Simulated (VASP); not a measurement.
**A series of single points on TiAl**

System: TiAl (P-6m2, 2 atoms in the cell).
Method: Kohn-Sham DFT of a periodic cell, PBEsol, VASP PAW PBE potentials, recommended, no spin polarisation (VASP 6.6.1).

The 7 runs differ only in the geometry, by an even scaling of the cell at fixed fractional positions. The structure derives from a Materials Project entry.

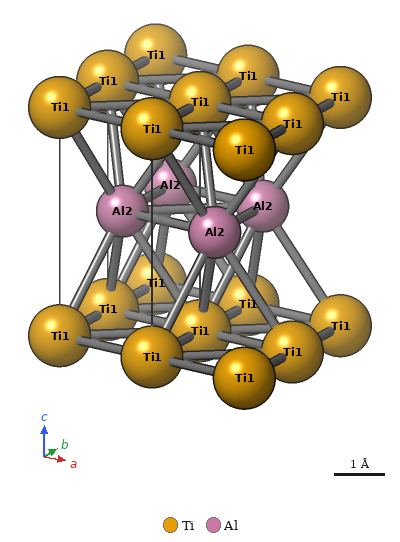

Figure 1. The structure of run 4 (ball-and-stick view of the cell of the calculation, repeated 2 × 2 × 1, seen slightly off an axis; atoms are numbered from 1 in the order of the input).

**INCAR of run 4**
```
PREC = Accurate
ENCUT = 520
EDIFF = 1E-7
ISMEAR = -1
SIGMA = 0.05
LREAL = F
LASPH = T
NELM = 80
ALGO = Normal
ISIF = 2
LWAVE = F
LCHARG = F
GGA = PS
NBANDS = 14
```

**KPOINTS of run 4**
```
regular mesh
0
Gamma
  11 11 6
```

**POSCAR of run 4**
```
TiAl
1.0
    2.8672622327      0.0000000000      0.0000000000
   -1.4336311163      2.4831219328      0.0000000000
    0.0000000000      0.0000000000      4.6780830000
Ti Al
1 1
Direct
    0.0000000000      0.0000000000      0.0000000000
    0.3333333333      0.6666666667      0.5000000000
```

Command:
```bash
cat potpaw_PBE.64/Ti_sv/POTCAR potpaw_PBE.64/Al/POTCAR > POTCAR
mpirun -np 1 vasp_std > vasp.out
```

Run 2 differs from it as follows:
```diff
-    2.8672622327      0.0000000000      0.0000000000
-   -1.4336311163      2.4831219328      0.0000000000
-    0.0000000000      0.0000000000      4.6780830000
+    2.8285106954      0.0000000000      0.0000000000
+   -1.4142553477      2.4495621171      0.0000000000
+    0.0000000000      0.0000000000      4.6148579117
```

**Results, with one run withheld**

| run | volume per atom (Å³) | free energy per atom, from the lowest run given (meV) | pressure (GPa) |
| --- | --- | --- | --- |
| 1 | 15.654 | 6.95 | 4.16 |
| 2 | 15.987 | ? | ? |
| 3 | 16.320 | 0.00 | −0.74 |
| 4 | 16.653 | 3.69 | −2.86 |
| 5 | 16.986 | 11.57 | −4.78 |
| 6 | 17.320 | 23.23 | −6.51 |
| 7 | 17.653 | 38.35 | −8.08 |

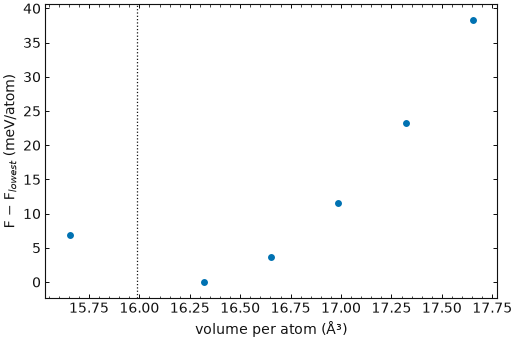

Figure 2. Free energy per atom of the runs given; the dotted line marks run 2.

What should run 2 give?

A cubic polynomial in V^(−2/3) (the Birch–Murnaghan form), fitted to the 6 runs given, misses them by at most 0.02 meV per atom. With x = V^(−2/3) − 0.15280 Å⁻², it reads F = 5.4057 − 3429.5 x + 5.2342e+05 x² − 3.1119e+05 x³ (meV per atom). At run 2 it gives 0.93 meV per atom, and the run itself gives 0.93. The slope of the fit gives a pressure −dF/dV of 1.63 GPa there, and the run prints 1.59 GPa. The fit has its minimum at 16.216 Å³ per atom, where V d²F/dV² gives 111 GPa. Cell shape and fractional positions are held, so this is the stiffness under even scaling; the relaxed bulk modulus wasn't computed.

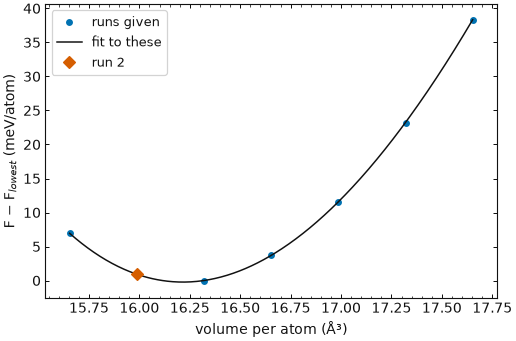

Figure 3. The fit and the withheld run.

**OSZICAR and lines of OUTCAR (run 2)**
```
N       E                     dE             d eps       ncg     rms          rms(c)
DAV:   1     0.100763022428E+03    0.10076E+03   -0.71255E+03  1792   0.109E+03
DAV:   2    -0.876519595794E+01   -0.10953E+03   -0.10536E+03  1852   0.305E+02
DAV:   3    -0.143243369021E+02   -0.55591E+01   -0.54483E+01  2620   0.667E+01
DAV:   4    -0.145056667671E+02   -0.18133E+00   -0.18110E+00  2184   0.104E+01
DAV:   5    -0.145106146135E+02   -0.49478E-02   -0.49475E-02  2588   0.160E+00    0.984E+00
DAV:   6    -0.132248459442E+02    0.12858E+01   -0.60315E+00  2048   0.304E+01    0.374E+00
DAV:   7    -0.129666143725E+02    0.25823E+00   -0.72444E-01  1990   0.972E+00    0.215E+00
DAV:   8    -0.129417222708E+02    0.24892E-01   -0.16877E-01  2020   0.473E+00    0.856E-01
DAV:   9    -0.129398501123E+02    0.18722E-02   -0.50699E-02  2010   0.323E+00    0.422E-01
DAV:  10    -0.129370009044E+02    0.28492E-02   -0.74674E-03  2022   0.111E+00    0.686E-02
DAV:  11    -0.129370980688E+02   -0.97164E-04   -0.78158E-04  2564   0.265E-01    0.639E-02
DAV:  12    -0.129370914467E+02    0.66220E-05   -0.31559E-05  1998   0.452E-02    0.483E-02
DAV:  13    -0.129370736500E+02    0.17797E-04   -0.31714E-05  2074   0.700E-02    0.189E-02
DAV:  14    -0.129370726563E+02    0.99370E-06   -0.29228E-06  2126   0.159E-02    0.597E-03
DAV:  15    -0.129370723553E+02    0.30098E-06   -0.20628E-07  1930   0.415E-03    0.282E-03
DAV:  16    -0.129370723066E+02    0.48679E-07   -0.69759E-08  1294   0.233E-03
   1 F= -.12937072E+02 E0= -.12925766E+02  d E =-.226125E-01
[... from OUTCAR:]
  free energy    TOTEN  =       -12.93707231 eV
  energy without entropy =      -12.91445984  energy(sigma->0) =      -12.92576607
 E-fermi :   8.1723     XC(G=0): -11.2077     alpha+bet :-16.4622
  free  energy   TOTEN  =       -12.9370723066 eV
  energy  without entropy=      -12.9144598411  energy(sigma->0) =      -12.92576607
```

Wall-clock times with 2 atoms in the input: PBEsol single point, 25 s; PBEsol equation of state (6 runs), 23 to 28 s each. They ran on one MPI rank of Intel Xeon Platinum 8259CL (Skylake/Cascade Lake). This isn't a like-for-like benchmark. The hosts were shared with other jobs, which can slow a run.
